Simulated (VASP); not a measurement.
**ErH₂: density, localisation and related maps**

```cif
data_structure
_symmetry_space_group_name_H-M 'P 1'
_symmetry_Int_Tables_number 1
_cell_length_a 5.0790
_cell_length_b 5.0790
_cell_length_c 5.0790
_cell_angle_alpha 90.000
_cell_angle_beta 90.000
_cell_angle_gamma 90.000
_cell_volume 131.02
loop_
_atom_site_label
_atom_site_type_symbol
_atom_site_fract_x
_atom_site_fract_y
_atom_site_fract_z
_atom_site_occupancy
Er1 Er 0.00000 0.00000 0.00000 1
Er2 Er 0.50000 0.50000 0.00000 1
Er3 Er 0.50000 0.00000 0.50000 1
Er4 Er 0.00000 0.50000 0.50000 1
H1 H 0.25000 0.25000 0.25000 1
H2 H 0.75000 0.75000 0.25000 1
H3 H 0.75000 0.25000 0.75000 1
H4 H 0.25000 0.75000 0.75000 1
H5 H 0.75000 0.25000 0.25000 1
H6 H 0.25000 0.75000 0.25000 1
H7 H 0.25000 0.25000 0.75000 1
H8 H 0.75000 0.75000 0.75000 1
```

Space group Fm-3m; computed pressure about 3 GPa in this cell; spin-polarised.

Level of theory: VASP 6.6.1, Kohn-Sham DFT of a periodic cell, HSE06, VASP PAW PBE potentials, recommended.

In a PAW calculation such maps are meaningful between the atoms, not at the nuclei.

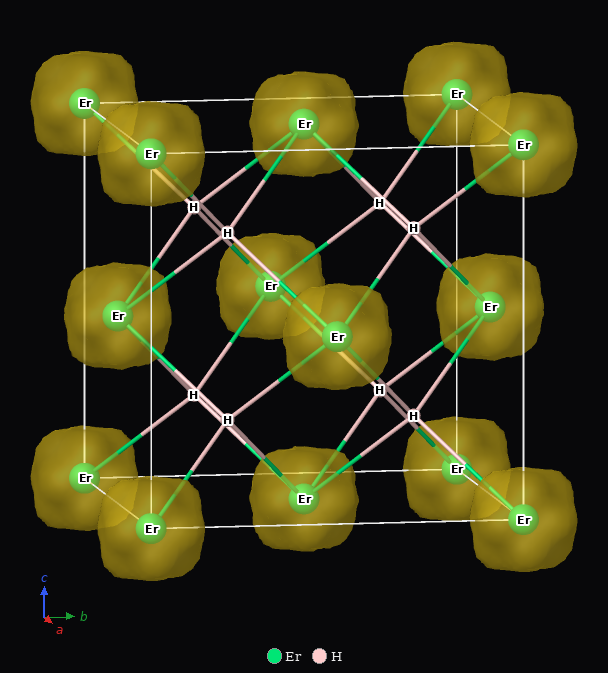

Figure 1. Isosurfaces of the magnetisation density (up minus down) at +0.4 (yellow) and −0.4 e/Å³ (cyan), seen slightly off an axis. Sticks mark near contacts.

Where is the spin, and how is it ordered?

Answer. The largest spin moments sit on Er: +3.0 μB (×4) in one cell of 12 atoms: parallel main moments, as the calculation's own cell holds one site of this kind. The cell of the calculation (3 atoms) carries 3.0 μB of net spin moment. Only one sign reaches the isovalue.

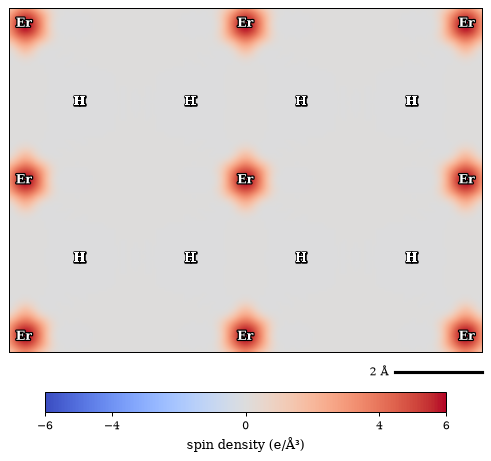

Figure 2. Spin density on the (011) plane of the conventional cell.

What do the fields say about this system?

Answer.
- The plane passes through Er and H nuclei.
- The largest spin moments sit on Er: +3.0 μB (×4) in one cell of 12 atoms: parallel main moments, as the calculation's own cell holds one site of this kind. The cell of the calculation (3 atoms) carries 3.0 μB of net spin moment.

Timing: the HSE06 single point behind this (3 atoms in its input) took 29 min (wall time) on one MPI rank of Intel Xeon Platinum 8559C (Emerald Rapids). Launch command: `mpirun -np 1 vasp_std > vasp.out`. The host was shared with other jobs, which can slow a run.
